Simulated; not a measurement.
# Calculations on NbP₂

## 1. Relaxation

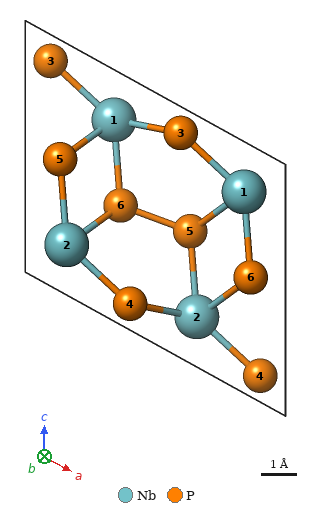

This is the input geometry for a relaxation of a crystal of NbP₂ (set up in C2/m). A ball-and-stick model of the conventional cell (2 times the calculation's cell), seen along the b axis. Lengths and directions refer to the drawn axes.

Case: relaxed at 20 GPa.

Computed with an electronic-structure code, DFT PBEsol, scalar-relativistic, plane waves, PAW.

Input file:
```yaml
crystal:
  lattice:
    - [4.284681662, -1.5579726007, 0.0141938433]
    - [4.284681662, 1.5579726007, 0.0141938433]
    - [-3.5290253287, 0.0, 6.3312705758]
  atoms:
    - { symbol: Nb, position: [0.8406836102, 0.8406836102, 0.8001375882] }
    - { symbol: Nb, position: [0.1593163898, 0.1593163898, 0.1998624118] }
    - { symbol: P, position: [0.5971251968, 0.5971251968, 0.8950973868] }
    - { symbol: P, position: [0.4028748032, 0.4028748032, 0.1049026132] }
    - { symbol: P, position: [0.1337817531, 0.1337817531, 0.5252935715] }
    - { symbol: P, position: [0.8662182469, 0.8662182469, 0.4747064285] }
basis:
  ecutwfc: 420
kpoints:
  mp_grid: { grid: [12, 12, 6] }
hamiltonian:
  xc: pbesol
scf:
  occupations: { method: gaussian, width: 0.1 }
output:
  forces: true
  stress: true
  eigenvalues: true
relax:
  adjacent_minimum: "off"
  f_tol: 0.008
  max_steps: 50
  cell: { stress_tol: 0.08, p_target: 20.0 }
```

Launched with:
```bash
dft run input.yaml --threads 1 --pin off --max-ram 2560MiB --backend cpu --events-out ev --progress --plain --runs-dir out
```

Question: What does the optimiser find from here?

Answer: The largest moves relative to the cell, 0.023 Å, are those of P3 and P4. P3 goes along −c. By element the largest moves are P 0.023 Å, Nb 0.002 Å. The volume changes by +0.2 %, with a 8.569 → 8.620 Å (+0.6 %), b 3.116 → 3.103 Å (−0.4 %), c 7.248 → 7.252 Å (+0.1 %). Near-neighbour distances that change, for instance: Nb1–Nb1 3.116 → 3.103 Å, Nb1–P4 2.540 → 2.552 Å, Nb1–P3 2.503 → 2.511 Å, P5–P6 2.140 → 2.146 Å. The space group stays C2/m (No. 12). Over 5 accepted moves (7 points after the start) the energy falls by 4.5 meV per atom. With the target pressure of 20 GPa, the enthalpy E + pV changes by −1.6 meV per atom. The largest force component goes from 0.21 to 0.0056 eV/Å. Pressure: 21.19 GPa at the start and 19.99 GPa at the end. The line search rejected the trial step at point 5 of the run, counted from 0. The SCF was repeated once at an unchanged geometry on a basis and grid sized afresh for the cell, which shifted the energy by less than 0.05 meV per atom at most. The run took 72 s on 1 thread of AMD EPYC 9R45 96-Core Processor (Zen 5) (shared host), peak memory 0.78 GiB.

Step by step:

```tsv
step	E − E(0), meV/atom	largest force component, eV/Å	pressure, GPa	volume, Å³/atom	note
0	0.00	0.2134	21.19	14.114	
1	-0.09	0.0739	20.09	14.109	
2	-5.99	0.0213	19.81	14.149	
3	-4.01	0.0164	20.09	14.133	
4	-4.22	0.0118	20.04	14.135	
5	-4.44	0.0145	19.99	14.137	rejected
6	-4.50	0.0056	19.99	14.137	
7	-4.51	0.0056	19.99	14.137	same geometry, new basis
```

## 2. Relaxation

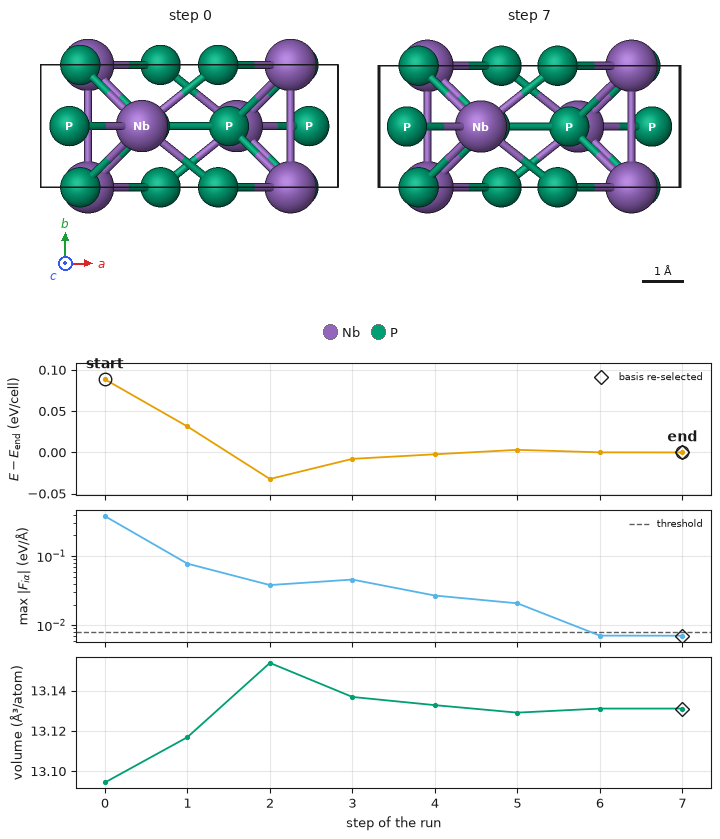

First and last geometry of a relaxation of a crystal of NbP$_{2}$ (set up in C2/m), with the history of the run. A ball-and-stick model of the conventional cell (2 times the calculation's cell), seen along the c axis. Lengths and directions refer to the drawn axes.

Case: relaxed at 40 GPa.

Computed with DFT PBEsol, scalar-relativistic, plane waves, PAW.

Input file:
```yaml
crystal:
  lattice:
    - [4.2010550066, -1.512248782, 0.0183271217]
    - [4.2010550066, 1.512248782, 0.0183271217]
    - [-3.4534999285, 0.0, 6.1683260999]
  atoms:
    - { symbol: Nb, position: [0.840672619, 0.840672619, 0.8004506574] }
    - { symbol: Nb, position: [0.159327381, 0.159327381, 0.1995493426] }
    - { symbol: P, position: [0.5968493215, 0.5968493215, 0.8917684063] }
    - { symbol: P, position: [0.4031506785, 0.4031506785, 0.1082315937] }
    - { symbol: P, position: [0.1332003836, 0.1332003836, 0.5246771523] }
    - { symbol: P, position: [0.8667996164, 0.8667996164, 0.4753228477] }
basis:
  ecutwfc: 420
kpoints:
  mp_grid: { grid: [12, 12, 6] }
hamiltonian:
  xc: pbesol
scf:
  occupations: { method: gaussian, width: 0.1 }
output:
  forces: true
  stress: true
  eigenvalues: true
relax:
  adjacent_minimum: "off"
  f_tol: 0.008
  max_steps: 50
  cell: { stress_tol: 0.08, p_target: 40.0 }
```

Run as
```bash
dft run input.yaml --threads 1 --pin off --max-ram 2560MiB --backend cpu --events-out ev --progress --plain --runs-dir out
```

What do the curves and the structures tell?

Answer. It converged. After 6 accepted moves (7 points after the start) the energy has fallen by 88.6 meV per cell of the calculation. With the target pressure of 40 GPa, the enthalpy E + pV changes by −33.7 meV per cell of the calculation. The largest force component goes from 0.38 to 0.0071 eV/Å. The pressure goes from 42.78 to 40.00 GPa. The SCF was repeated once at an unchanged geometry on a basis and grid sized afresh for the cell, which shifted the energy by 0.1 meV per cell of the calculation at most. The largest moves relative to the cell, 0.047 Å, are those of P3 and P4. P4 goes roughly along [1 0 3]. By element the largest moves are P 0.047 Å, Nb 0.010 Å. Cell: a 8.402 → 8.500 Å (+1.2 %), b 3.024 → 3.003 Å (−0.7 %), c 7.069 → 7.070 Å (0.0 %), β 119.0° → 119.2°. Volume +0.3 %. Near-neighbour distances that change, for instance: Nb1–P4 2.488 → 2.509 Å, Nb1–Nb1 3.024 → 3.003 Å, Nb1–P3 2.447 → 2.460 Å, P5–P6 2.092 → 2.103 Å. Bond angles that change, for instance: Nb2–P4–Nb2 132.6° → 134.7°. The space group stays C2/m (No. 12).

## 3. Series

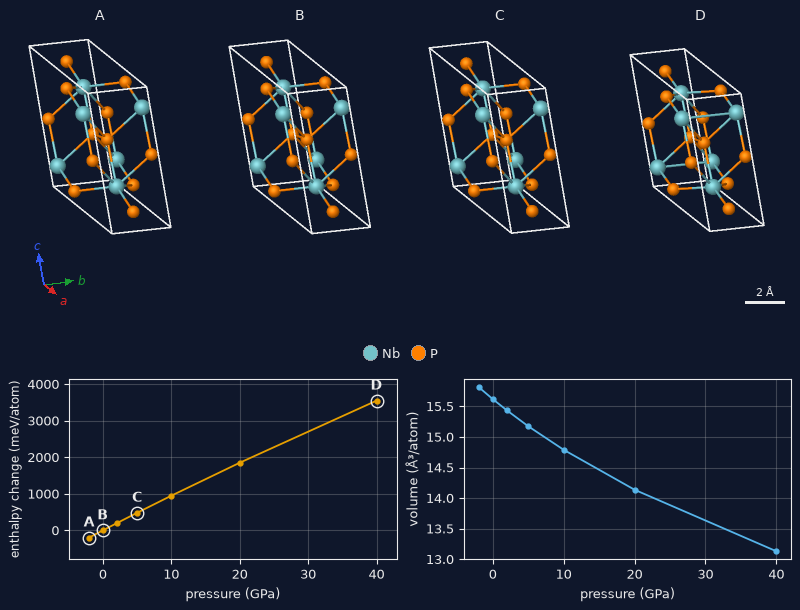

Members of a series of calculations on solid NbP2 (set up in C2/m), marked on the first curve. A ball-and-stick model of the conventional cell (2 times the calculation's cell), seen slightly off an axis. Lengths and directions refer to the drawn axes.

Computed with DFT PBEsol, scalar-relativistic, plane waves, PAW. (plane-wave cutoff 420 eV; k-point mesh 12 × 12 × 6; occupations gaussian; smearing width 0.1 eV; no spin polarisation)

### Describe the series.

The structure is relaxed at several pressures. A (pressure −2.0 GPa): enthalpy change −196 meV/atom, volume 15.82 Å³ per atom. B (pressure 0.0 GPa): enthalpy change 0.0 meV/atom, volume 15.62 Å³ per atom. C (pressure 5.0 GPa): enthalpy change 480 meV/atom, volume 15.18 Å³ per atom. D (pressure 40.0 GPa): enthalpy change 3548 meV/atom, volume 13.13 Å³ per atom. The rest compares A with D. Cell: a 8.846 → 8.500 Å (−3.9 %), b 3.258 → 3.003 Å (−7.8 %), c 7.526 → 7.070 Å (−6.1 %), β 118.9° → 119.2°. Volume −17.0 %. Near-neighbour distances before and after: Nb–Nb 3.258 → 3.003 Å, Nb–P 2.594 → 2.424 to 2.460 Å, Nb–Nb 2.966 → 2.796 Å.
